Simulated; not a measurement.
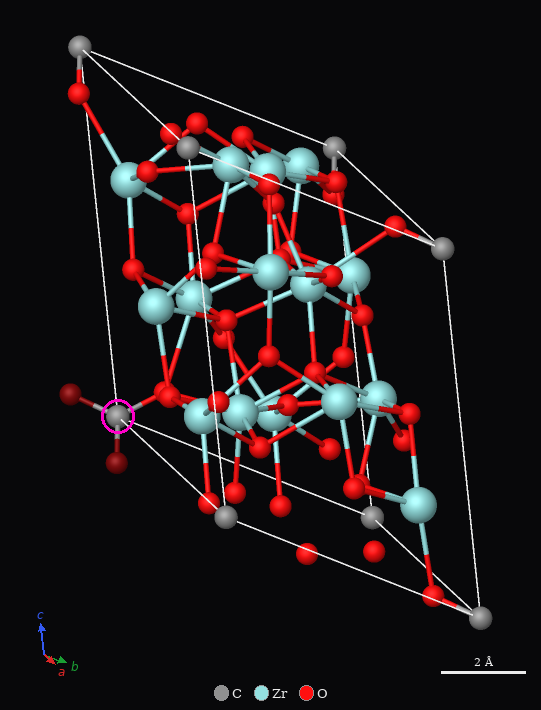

An orthographic ball-and-stick view of the structure, slightly off an axis. Thin lines show the simulation cell, with boundary atoms drawn in all their periodic places. The neighbours of the ringed atom that lie outside the box are added in fainter colours.

Sticks mark C–O up to 1.65 Å, O–Zr up to 2.61 Å (cut-off distances).

The composition is Zr15CO32.

> What does the coordination shell of Zr look like?

Seven O at about 2.0 to 2.5 Å. Some metal-metal contacts may not be counted.

> Describe the circled atom and its bonds.

It is the only carbon atom in the cell, bonded to three O in a trigonal planar arrangement at about 1.3 Å.

> In how many dimensions do the bonds extend?

The bonds build a three-dimensional framework.

The structure comes from a structure as deposited in the Crystallography Open Database, repeated into a supercell with a point defect put in. The atoms were relaxed in a fixed cell with DFT, PBE, plane-wave PAW, scalar-relativistic.

At this level of theory the cell isn't at rest (compressed, at 6 GPa), so its distances can differ from those at equilibrium, the more so the softer the solid.

Cost: the run behind this (48 atoms in its input) took 16 min of wall time on 4 threads of Arm Neoverse V2, with a peak memory of 3.9 GiB. Launch command: `dft run input.yaml --threads 4 --pin off --max-ram 8192MiB --backend cpu --events-out ev --progress --plain --runs-dir out`. The host was shared, so the time is rough. The program was a development build.
